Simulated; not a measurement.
Input file:

```
crystal:
  lattice:
    - [6.3027245369, -2.3836943189, -0.0287323599]
    - [6.3027245369, 2.3836943189, -0.0287323599]
    - [-1.3667290705, 0.0, 5.2510906391]
  atoms:
    - { symbol: Ta, position: [0.8938159863, 0.3844031051, 0.2604279218] }
    - { symbol: Ta, position: [0.6155968949, 0.1061840137, 0.2395720782] }
    - { symbol: Ta, position: [0.1061840137, 0.6155968949, 0.7395720782] }
    - { symbol: Ta, position: [0.3844031051, 0.8938159863, 0.7604279218] }
    - { symbol: O, position: [0.9073191655, 0.0926808345, 0.25] }
    - { symbol: O, position: [0.0926808345, 0.9073191655, 0.75] }
    - { symbol: O, position: [0.332755615, 0.4521836158, 1.0370536567] }
    - { symbol: O, position: [0.5478163842, 0.667244385, 0.4629463433] }
    - { symbol: O, position: [0.667244385, 0.5478163842, -0.0370536567] }
    - { symbol: O, position: [0.4521836158, 0.332755615, 0.5370536567] }
    - { symbol: O, position: [0.8683644668, 0.7207524001, 0.3722986553] }
    - { symbol: O, position: [0.2792475999, 0.1316355332, 0.1277013447] }
    - { symbol: O, position: [0.1316355332, 0.2792475999, 0.6277013447] }
    - { symbol: O, position: [0.7207524001, 0.8683644668, 0.8722986553] }
basis:
  ecutwfc: 500
kpoints:
  mp_grid: { grid: [6, 6, 4] }
hamiltonian:
  xc: r2scan
scf:
  occupations: { method: gaussian, width: 0.02 }
output:
  forces: true
  stress: true
  eigenvalues: true
  write_density: true
  write_potential: true
  elf: true
  volumetric_format: npy
relax:
  adjacent_minimum: "off"
  f_tol: 0.01
  max_steps: 30
  cell: { stress_tol: 0.1, fix: [volume] }
```

Run with:

```sh
dft run input.yaml --threads 4 --pin off --max-ram 10240MiB --backend cpu --events-out ev --progress --plain --runs-dir out
```

Below, planes, directions and counts refer to the conventional cell (a = 12.65 Å, b = 4.77 Å, c = 5.43 Å, α = 90.00°, β = 105.94°, γ = 90.00°).

The fields are those of the run's last geometry, not of the input's.

Space group C2/c; changed on purpose from its base cell (volume × 0.94, shape and atoms relaxed); computed pressure about 9 GPa in this cell.

Theory: DFT r2SCAN, scalar-relativistic, plane waves, PAW.

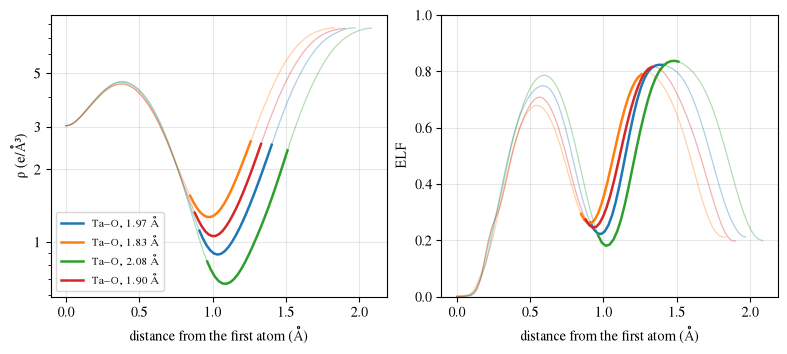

Ta₂O₅. Valence pseudo-density and electron localisation function along straight lines between neighbouring atoms. Thin, pale parts lie inside the atomic spheres.

The density is the valence pseudo-density of a PAW calculation; it isn't the true density close to the nuclei.

**Compare the contacts.**

Ta–O (1.97 Å): the density is about 0.92 e/Å³ at the midpoint; the ELF peaks at about 0.80 in the valence shell of O, 0.6 Å from its nucleus, and drops to about 0.20 between the two atoms; no localised pair shows between them.
Ta–O (1.83 Å): the density is about 1.3 e/Å³ at the midpoint; the ELF peaks at about 0.80 in the valence shell of O, 0.5 Å from its nucleus, and drops to about 0.25 between the two atoms: no shared electron pair shows on this line.
Ta–O (2.08 Å): ρ is about 0.69 e/Å³ halfway; the ELF peaks at about 0.85 in the valence shell of O, 0.6 Å from its nucleus, and drops to about 0.20 between the two atoms (no localised pair shows between them).
Ta–O (1.90 Å): ρ is about 1.1 e/Å³ halfway; the ELF peaks at about 0.80 in the valence shell of O, 0.5 Å from its nucleus, and drops to about 0.25 between the two atoms: no localised pair shows between them.

Cost: the r2SCAN fixed-volume relaxation behind this (14 atoms in its input) took 4.7 min of wall time on 4 threads of Intel Xeon at 2.5 GHz (Skylake/Cascade Lake), with a peak memory of 1.3 GiB. The host was shared, and the program was a development build.
